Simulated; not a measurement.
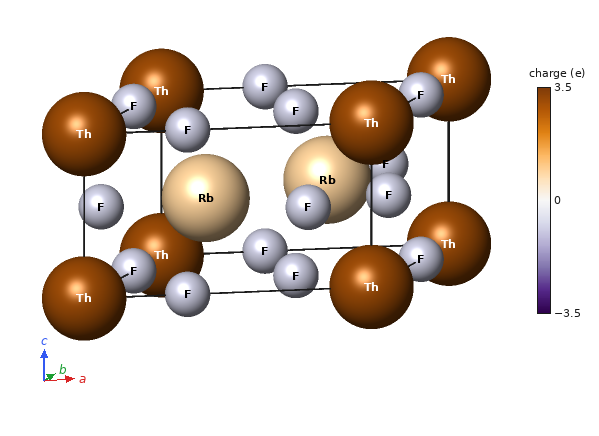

A spheres-only rendering, viewed slightly off an axis. The box is the simulation cell; atoms on or close to its faces, edges and corners are drawn wherever they repeat. The atoms of this Rb2ThF6 cell are coloured by their Bader charge.

Results below were computed with DFT, PAW plane waves, HSE06; the settings were an energy cutoff of 420 eV, k-point mesh 2×2×3, Fermi-Dirac smearing of 0.1 eV, no spin polarisation.

**Which element is the most positive, and which the most negative?**

Most positive: Th; most negative: F. Charges: about Rb +0.9 e; Th +3.1 e; F -0.8 e.

Origin: a structure as deposited in the Crystallography Open Database, scaled to 98.7 % of the listed volume; unrelaxed. An electronic-structure calculation with the program was run on it.

At this level of theory the cell isn't at rest (forces up to 1.3 eV/Å), so its distances can differ from those at equilibrium, the more so the softer the solid.

Timing: the run behind this (9 atoms in its input) needed 40 s on 2 threads (processor not recorded). The program was a development build.
